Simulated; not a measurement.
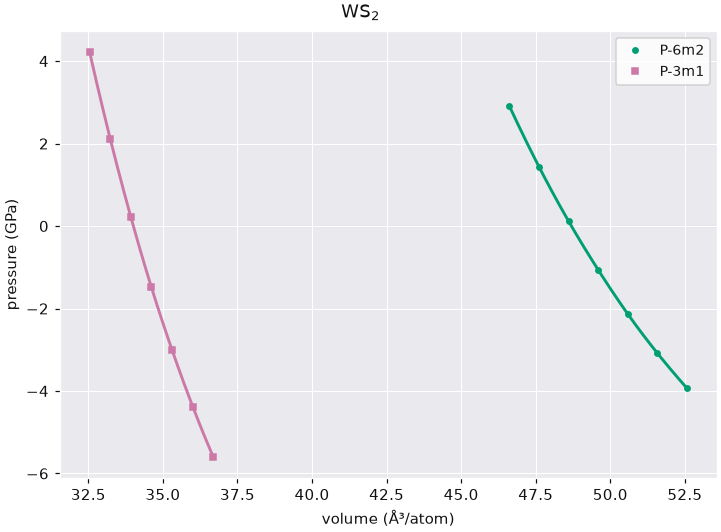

The plot gives the computed pressure against volume, with one curve for each structure, for WS₂.

Calculation: all-electron LAPW DFT, no spin polarisation; energies at scaled volumes of the given cell, shape and fractions fixed, counted from the fit's minimum, third-order Birch-Murnaghan fit. Level: PBEsol.

- k mesh: 10×10×2
- occupations: Fermi–Dirac
- smearing width: 0.05 eV
- potentials: all electron LAPW, scalar relativistic

Question: Order the curves by fitted equilibrium volume, smallest first.

Answer: P-3m1 34.007, P-6m2 48.694 Å³/atom.

Question: Order the curves by fitted bulk modulus, smallest first.

Answer: P-6m2 60.7, P-3m1 87.1 GPa.

Limits of the calculation: the atomic fractions, and in a volume scan the shape, are frozen while scaling, which makes layered, chain and framework solids too stiff.

Cost: of two timed runs behind this (PBEsol equation of state; inputs of 3 to 6 atoms), the shorter took 3.7 min of wall time and the longer 4.5 min, on 2 to 4 threads of Intel Xeon Platinum 8259CL (Skylake/Cascade Lake). The hosts were shared, and the program was a development build.
